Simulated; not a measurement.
## Geometry relaxation, with input and output: Cu (part 2 of 2)

Continued. System: Cu (Fm-3m, 1 atom in the cell). Method: DFT, revPBE, plane waves, PAW; cutoff 200 eV, 20×20×20 k-mesh, Gaussian smearing of 0.1 eV. The structure was made by swapping elements on the sites of another compound; it need not be a known phase. The run did not end well. The settings are looser than a standard set-up, so the numbers are not reference values.

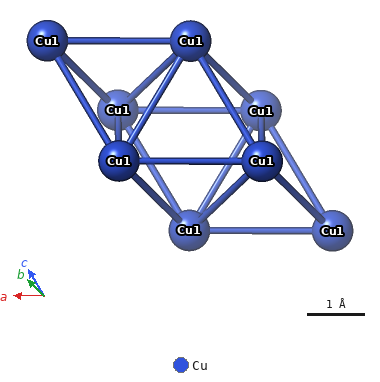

Fig. 1: The geometry at step 16 of the log (ball-and-stick view of the cell of the calculation, seen at an oblique angle; atoms are numbered from 1 in the order of the input).

## Log, continued
```
relax step  32: F+E_penalty+E_count = -6613.58237704 eV  Δ(F+E_penalty+E_count) = +2.554e-1 eV  max|allowed force component| = 0.000e0 eV/Å  Δτ_max = 0.0000 Å  P = -12.275 GPa  Ω = 11.454 Å³  stress off target by 1.23e1 GPa  SCF on the basis re-selected at this cell (its energy is not comparable with the rows above)  (6 SCF iters)
SCF 33 converged in 5 iterations: F = -6613.799081 eV  dr2 = 4.81e-10
relax step  33: F+E_penalty+E_count = -6613.79908052 eV  Δ(F+E_penalty+E_count) = -2.167e-1 eV  max|allowed force component| = 0.000e0 eV/Å  Δτ_max = 0.0000 Å  P = -5.076 GPa  Ω = 11.419 Å³  energy of the carried Pulay correction = +2.148e-1 eV  (5 SCF iters, dr2 threshold 1.00e-7 eV, accepted)
SCF 34 converged in 4 iterations: F = -6613.949867 eV  dr2 = 1.35e-8
relax step  34: F+E_penalty+E_count = -6613.94986689 eV  Δ(F+E_penalty+E_count) = -1.508e-1 eV  max|allowed force component| = 0.000e0 eV/Å  Δτ_max = 0.0000 Å  P = -0.043 GPa  Ω = 11.394 Å³  energy of the carried Pulay correction = +3.652e-1 eV  (4 SCF iters, dr2 threshold 1.00e-7 eV, accepted)
iter 1 solved again at ethr=1.00e-5 eV; its pass at ethr=3.10e-3 eV (dr2=1.90e-3 eV) is discarded
SCF iter   1: F=—  HF=-6613.524772 eV  |F-HF|=—  |Δ(HF+E_count)|=         —  Δρ=6.29e-3  dr2=1.88e-3  ethr=1.00e-5  ⟨swp⟩=1.0  Hψ=20829  notcnv=0
preconditioner: auto → none  [insulator: Δε(μ)=0.121 eV  Ē_g=19.405 eV  σ=0.100 eV  W_gap=0.55  n_scr=0 (ndim 8)  ℏωp=36.5 eV  f_vac=0.001  D(μ)=0.14/eV (n_scr^D=0)  ε∞_Penn≈4.5]
SCF iter   2: F=—  HF=-6613.523964 eV  |F-HF|=—  |Δ(HF+E_count)|=   8.09e-4  Δρ=4.75e-3  dr2=1.60e-3  ethr=9.91e-6  ⟨swp⟩=2.0  Hψ=5818  notcnv=0
SCF iter   3: F=—  HF=-6613.523657 eV  |F-HF|=—  |Δ(HF+E_count)|=   3.07e-4  Δρ=7.80e-4  dr2=5.96e-5  ethr=8.42e-6  ⟨swp⟩=2.1  Hψ=4871  notcnv=0
SCF iter   4: F=—  HF=-6613.523638 eV  |F-HF|=—  |Δ(HF+E_count)|=   1.90e-5  Δρ=1.15e-5  dr2=1.25e-8  ethr=3.13e-7  ⟨swp⟩=1.0  Hψ=3584  notcnv=0
SCF iter   5: F=—  HF=-6613.523526 eV  |F-HF|=—  |Δ(HF+E_count)|=   1.12e-4  Δρ=5.62e-6  dr2=2.16e-9  ethr=6.60e-11  ⟨swp⟩=2.0  Hψ=6033  notcnv=0
SCF iter   6: F=-6613.523526 eV  HF=-6613.523526 eV  |F-HF|=5.46e-12  |Δ(HF+E_count)|=  2.15e-10  Δρ=4.54e-7  dr2=9.98e-12  ethr=1.00e-12  ⟨swp⟩=2.1  Hψ=11828  notcnv=0
SCF 35 converged in 6 iterations: F = -6613.523526 eV  dr2 = 9.98e-12
relax step  35: F+E_penalty+E_count = -6613.52352562 eV  Δ(F+E_penalty+E_count) = +4.263e-1 eV  max|allowed force component| = 0.000e0 eV/Å  Δτ_max = 0.0000 Å  P = -5.225 GPa  Ω = 11.394 Å³  stress off target by 5.22e0 GPa  SCF on the basis re-selected at this cell (its energy is not comparable with the rows above)  (6 SCF iters)
basis re-selected at this cell: Δ(F+E_penalty+E_count) = +4.263e-1 eV, ΔP = -5.182 GPa vs the last step (what re-selecting the basis moved, of the pressure what is left beyond the Pulay correction that the steps carried, after the strain that the cell walked since its last selection, with what the two solves' SCF thresholds leave and, on support functions, any second-order correction that the steps lacked; it is no measure of the basis error at this ecutwfc). This SCF's stress stands 5.22e0 GPa from its target on what of the cell is left free (relax.cell.stress_tol is 1.00e-1 GPa) and its largest allowed force component is 0.00e0 eV/Å (relax.f_tol is 1.00e-2 eV/Å): not within both, so this SCF does not close the relaxation
Crystal: 1 atoms, lattice volume = 11.369 Å³
iter 1 solved again at ethr=5.15e-7 eV; its pass at ethr=3.10e-3 eV (dr2=9.78e-5 eV) is discarded
SCF iter   1: F=—  HF=-6613.682477 eV  |F-HF|=—  |Δ(HF+E_count)|=         —  Δρ=1.57e-3  dr2=9.85e-5  ethr=5.15e-7  ⟨swp⟩=1.0  Hψ=18437  notcnv=0
preconditioner: auto → none  [metal: Δε(μ)=0.102 eV  Ē_g=19.485 eV  σ=0.100 eV  W_gap=0.48  n_scr=0 (ndim 8)  ℏωp=36.5 eV  f_vac=0.001  D(μ)=0.15/eV (n_scr^D=0)]
SCF iter   2: F=—  HF=-6613.682398 eV  |F-HF|=—  |Δ(HF+E_count)|=   7.97e-5  Δρ=1.39e-3  dr2=1.41e-4  ethr=5.15e-7  ⟨swp⟩=2.0  Hψ=6028  notcnv=0
SCF iter   3: F=—  HF=-6613.682371 eV  |F-HF|=—  |Δ(HF+E_count)|=   2.65e-5  Δρ=2.29e-4  dr2=5.06e-6  ethr=5.15e-7  ⟨swp⟩=2.4  Hψ=4994  notcnv=0
SCF iter   4: F=-6613.682272 eV  HF=-6613.682272 eV  |F-HF|=4.15e-9  |Δ(HF+E_count)|=   9.90e-5  Δρ=1.62e-5  dr2=1.38e-8  ethr=5.26e-10  ⟨swp⟩=2.0  Hψ=12722  notcnv=0
SCF 36 converged in 4 iterations: F = -6613.682272 eV  dr2 = 1.38e-8
```

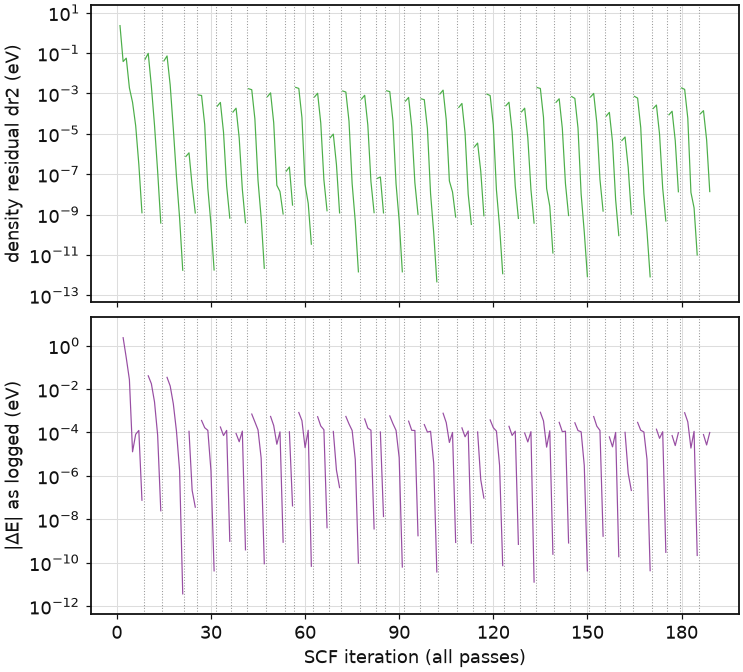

Fig. 2: Convergence of the self-consistent field: density residual dr2 and size of the energy change against the SCF iteration. Dotted lines part the SCF passes that the log prints in full.

## Trajectory as extended XYZ (Å, eV, eV/Å), 35 frames, from step=1 to step=35
```
1
Lattice="0.0000 1.8188 1.8188 1.8188 0.0000 1.8188 1.8188 1.8188 0.0000" Properties=species:S:1:pos:R:3:forces:R:3 step=1 energy=-6613.50732 pressure_GPa=-15.09
Cu    0.0000    0.0000    0.0000    0.0000   0.0000   0.0000
1
Lattice="0.0000 1.7849 1.7849 1.7849 0.0000 1.7849 1.7849 1.7849 0.0000" Properties=species:S:1:pos:R:3:forces:R:3 step=2 energy=-6617.10684 pressure_GPa=192.77 accepted=F
Cu    0.0000    0.0000    0.0000    0.0000   0.0000   0.0000
1
Lattice="0.0000 1.8162 1.8162 1.8162 0.0000 1.8162 1.8162 1.8162 0.0000" Properties=species:S:1:pos:R:3:forces:R:3 step=3 energy=-6613.80518 pressure_GPa=0.84
Cu    0.0000    0.0000    0.0000    0.0000   0.0000   0.0000
1
Lattice="0.0000 1.8164 1.8164 1.8164 0.0000 1.8164 1.8164 1.8164 0.0000" Properties=species:S:1:pos:R:3:forces:R:3 step=4 energy=-6613.78970 pressure_GPa=0.00
Cu    0.0000    0.0000    0.0000    0.0000   0.0000   0.0000
1
Lattice="0.0000 1.8164 1.8164 1.8164 0.0000 1.8164 1.8164 1.8164 0.0000" Properties=species:S:1:pos:R:3:forces:R:3 step=5 energy=-6613.48483 pressure_GPa=-13.23
Cu    0.0000    0.0000    0.0000    0.0000   0.0000   0.0000
1
Lattice="0.0000 1.8142 1.8142 1.8142 0.0000 1.8142 1.8142 1.8142 0.0000" Properties=species:S:1:pos:R:3:forces:R:3 step=6 energy=-6613.73337 pressure_GPa=-5.56
Cu    0.0000    0.0000    0.0000    0.0000   0.0000   0.0000
1
Lattice="0.0000 1.8127 1.8127 1.8127 0.0000 1.8127 1.8127 1.8127 0.0000" Properties=species:S:1:pos:R:3:forces:R:3 step=7 energy=-6613.91056 pressure_GPa=-0.06
Cu    0.0000    0.0000    0.0000    0.0000   0.0000   0.0000
1
Lattice="0.0000 1.8127 1.8127 1.8127 0.0000 1.8127 1.8127 1.8127 0.0000" Properties=species:S:1:pos:R:3:forces:R:3 step=8 energy=-6613.49851 pressure_GPa=-13.18
Cu    0.0000    0.0000    0.0000    0.0000   0.0000   0.0000
1
Lattice="0.0000 1.8091 1.8091 1.8091 0.0000 1.8091 1.8091 1.8091 0.0000" Properties=species:S:1:pos:R:3:forces:R:3 step=9 energy=-6613.92592 pressure_GPa=0.25
Cu    0.0000    0.0000    0.0000    0.0000   0.0000   0.0000
1
Lattice="0.0000 1.8091 1.8091 1.8091 0.0000 1.8091 1.8091 1.8091 0.0000" Properties=species:S:1:pos:R:3:forces:R:3 step=10 energy=-6613.91814 pressure_GPa=0.01
Cu    0.0000    0.0000    0.0000    0.0000   0.0000   0.0000
1
Lattice="0.0000 1.8091 1.8091 1.8091 0.0000 1.8091 1.8091 1.8091 0.0000" Properties=species:S:1:pos:R:3:forces:R:3 step=11 energy=-6613.47461 pressure_GPa=-11.90
Cu    0.0000    0.0000    0.0000    0.0000   0.0000   0.0000
1
Lattice="0.0000 1.8055 1.8055 1.8055 0.0000 1.8055 1.8055 1.8055 0.0000" Properties=species:S:1:pos:R:3:forces:R:3 step=12 energy=-6613.89450 pressure_GPa=1.34
Cu    0.0000    0.0000    0.0000    0.0000   0.0000   0.0000
1
Lattice="0.0000 1.8059 1.8059 1.8059 0.0000 1.8059 1.8059 1.8059 0.0000" Properties=species:S:1:pos:R:3:forces:R:3 step=13 energy=-6613.85258 pressure_GPa=0.01
Cu    0.0000    0.0000    0.0000    0.0000   0.0000   0.0000
1
Lattice="0.0000 1.8059 1.8059 1.8059 0.0000 1.8059 1.8059 1.8059 0.0000" Properties=species:S:1:pos:R:3:forces:R:3 step=14 energy=-6613.49051 pressure_GPa=-11.72
Cu    0.0000    0.0000    0.0000    0.0000   0.0000   0.0000
1
Lattice="0.0000 1.8027 1.8027 1.8027 0.0000 1.8027 1.8027 1.8027 0.0000" Properties=species:S:1:pos:R:3:forces:R:3 step=15 energy=-6613.86434 pressure_GPa=0.15
Cu    0.0000    0.0000    0.0000    0.0000   0.0000   0.0000
1
Lattice="0.0000 1.8028 1.8028 1.8028 0.0000 1.8028 1.8028 1.8028 0.0000" Properties=species:S:1:pos:R:3:forces:R:3 step=16 energy=-6613.85955 pressure_GPa=0.01
Cu    0.0000    0.0000    0.0000    0.0000   0.0000   0.0000
1
Lattice="0.0000 1.8028 1.8028 1.8028 0.0000 1.8028 1.8028 1.8028 0.0000" Properties=species:S:1:pos:R:3:forces:R:3 step=17 energy=-6613.48030 pressure_GPa=-10.54
Cu    0.0000    0.0000    0.0000    0.0000   0.0000   0.0000
1
Lattice="0.0000 1.7999 1.7999 1.7999 0.0000 1.7999 1.7999 1.7999 0.0000" Properties=species:S:1:pos:R:3:forces:R:3 step=18 energy=-6613.81239 pressure_GPa=0.01
Cu    0.0000    0.0000    0.0000    0.0000   0.0000   0.0000
1
Lattice="0.0000 1.7999 1.7999 1.7999 0.0000 1.7999 1.7999 1.7999 0.0000" Properties=species:S:1:pos:R:3:forces:R:3 step=19 energy=-6613.57359 pressure_GPa=-16.08
Cu    0.0000    0.0000    0.0000    0.0000   0.0000   0.0000
1
Lattice="0.0000 1.7957 1.7957 1.7957 0.0000 1.7957 1.7957 1.7957 0.0000" Properties=species:S:1:pos:R:3:forces:R:3 step=20 energy=-6614.07340 pressure_GPa=11.90
Cu    0.0000    0.0000    0.0000    0.0000   0.0000   0.0000
1
Lattice="0.0000 1.7977 1.7977 1.7977 0.0000 1.7977 1.7977 1.7977 0.0000" Properties=species:S:1:pos:R:3:forces:R:3 step=21 energy=-6613.83912 pressure_GPa=-1.29
Cu    0.0000    0.0000    0.0000    0.0000   0.0000   0.0000
1
Lattice="0.0000 1.7975 1.7975 1.7975 0.0000 1.7975 1.7975 1.7975 0.0000" Properties=species:S:1:pos:R:3:forces:R:3 step=22 energy=-6613.86214 pressure_GPa=0.00
Cu    0.0000    0.0000    0.0000    0.0000   0.0000   0.0000
1
Lattice="0.0000 1.7975 1.7975 1.7975 0.0000 1.7975 1.7975 1.7975 0.0000" Properties=species:S:1:pos:R:3:forces:R:3 step=23 energy=-6613.56396 pressure_GPa=-14.05
Cu    0.0000    0.0000    0.0000    0.0000   0.0000   0.0000
1
Lattice="0.0000 1.7953 1.7953 1.7953 0.0000 1.7953 1.7953 1.7953 0.0000" Properties=species:S:1:pos:R:3:forces:R:3 step=24 energy=-6613.81715 pressure_GPa=-5.86
Cu    0.0000    0.0000    0.0000    0.0000   0.0000   0.0000
1
Lattice="0.0000 1.7938 1.7938 1.7938 0.0000 1.7938 1.7938 1.7938 0.0000" Properties=species:S:1:pos:R:3:forces:R:3 step=25 energy=-6613.99561 pressure_GPa=-0.06
Cu    0.0000    0.0000    0.0000    0.0000   0.0000   0.0000
1
Lattice="0.0000 1.7938 1.7938 1.7938 0.0000 1.7938 1.7938 1.7938 0.0000" Properties=species:S:1:pos:R:3:forces:R:3 step=26 energy=-6613.53726 pressure_GPa=-9.93
Cu    0.0000    0.0000    0.0000    0.0000   0.0000   0.0000
1
Lattice="0.0000 1.7912 1.7912 1.7912 0.0000 1.7912 1.7912 1.7912 0.0000" Properties=species:S:1:pos:R:3:forces:R:3 step=27 energy=-6613.84622 pressure_GPa=0.09
Cu    0.0000    0.0000    0.0000    0.0000   0.0000   0.0000
1
Lattice="0.0000 1.7912 1.7912 1.7912 0.0000 1.7912 1.7912 1.7912 0.0000" Properties=species:S:1:pos:R:3:forces:R:3 step=28 energy=-6613.59793 pressure_GPa=-13.64
Cu    0.0000    0.0000    0.0000    0.0000   0.0000   0.0000
1
Lattice="0.0000 1.7876 1.7876 1.7876 0.0000 1.7876 1.7876 1.7876 0.0000" Properties=species:S:1:pos:R:3:forces:R:3 step=29 energy=-6614.01508 pressure_GPa=10.17
Cu    0.0000    0.0000    0.0000    0.0000   0.0000   0.0000
1
Lattice="0.0000 1.7888 1.7888 1.7888 0.0000 1.7888 1.7888 1.7888 0.0000" Properties=species:S:1:pos:R:3:forces:R:3 step=30 energy=-6613.87385 pressure_GPa=2.06
Cu    0.0000    0.0000    0.0000    0.0000   0.0000   0.0000
1
Lattice="0.0000 1.7891 1.7891 1.7891 0.0000 1.7891 1.7891 1.7891 0.0000" Properties=species:S:1:pos:R:3:forces:R:3 step=31 energy=-6613.83773 pressure_GPa=-0.01
Cu    0.0000    0.0000    0.0000    0.0000   0.0000   0.0000
1
Lattice="0.0000 1.7891 1.7891 1.7891 0.0000 1.7891 1.7891 1.7891 0.0000" Properties=species:S:1:pos:R:3:forces:R:3 step=32 energy=-6613.58238 pressure_GPa=-12.28
Cu    0.0000    0.0000    0.0000    0.0000   0.0000   0.0000
1
Lattice="0.0000 1.7873 1.7873 1.7873 0.0000 1.7873 1.7873 1.7873 0.0000" Properties=species:S:1:pos:R:3:forces:R:3 step=33 energy=-6613.79908 pressure_GPa=-5.08
Cu    0.0000    0.0000    0.0000    0.0000   0.0000   0.0000
1
Lattice="0.0000 1.7860 1.7860 1.7860 0.0000 1.7860 1.7860 1.7860 0.0000" Properties=species:S:1:pos:R:3:forces:R:3 step=34 energy=-6613.94987 pressure_GPa=-0.04
Cu    0.0000    0.0000    0.0000    0.0000   0.0000   0.0000
1
Lattice="0.0000 1.7860 1.7860 1.7860 0.0000 1.7860 1.7860 1.7860 0.0000" Properties=species:S:1:pos:R:3:forces:R:3 step=35 energy=-6613.52353 pressure_GPa=-5.22
Cu    0.0000    0.0000    0.0000    0.0000   0.0000   0.0000
```

The run was set up as follows.

## Input file
```yaml
crystal:
  lattice:
    - [0.0, 1.8187790821, 1.8187790821]
    - [1.8187790821, 0.0, 1.8187790821]
    - [1.8187790821, 1.8187790821, 0.0]
  atoms:
    - { symbol: Cu, position: [0.0, 0.0, 0.0] }
basis:
  ecutwfc: "200 eV"
kpoints:
  mp_grid: { grid: [20, 20, 20] }
hamiltonian:
  xc: revpbe
scf:
  occupations: { method: gaussian, width: 0.1 }
output:
  forces: true
  eigenvalues: true
  stress: true
relax:
  adjacent_minimum: "off"
  f_tol: 0.01
  max_steps: 60
  cell: { stress_tol: 0.1 }
```

Launched with:
```bash
dft run input.yaml --threads 1 --pin off --max-ram 2560MiB --backend cpu --events-out ev --progress --plain --runs-dir out
```

## What the run reported

| quantity | value |
| --- | --- |
| outcome | stopped at the time limit |
| space group (tolerance 0.01 Å) | Fm-3m (225) |
| final cell | a = 2.526 Å, b = 2.526 Å, c = 2.526 Å, α = 60.00°, β = 60.00°, γ = 60.00° |
| hardware | 1 thread of Intel Xeon @ 2.50GHz (Skylake/Cascade Lake), 192 GiB of memory available, shared host |
| wall time | 73 s |
| peak memory | 0.34 GiB |

## Diagnosis

Settings noted for this run: hamiltonian.xc set to revpbe (from pbe); basis.ecutwfc set to 200 eV (from 420). The run was cut off by its time limit, so the output is incomplete. The program warns: the cutoff is below the recommended one.
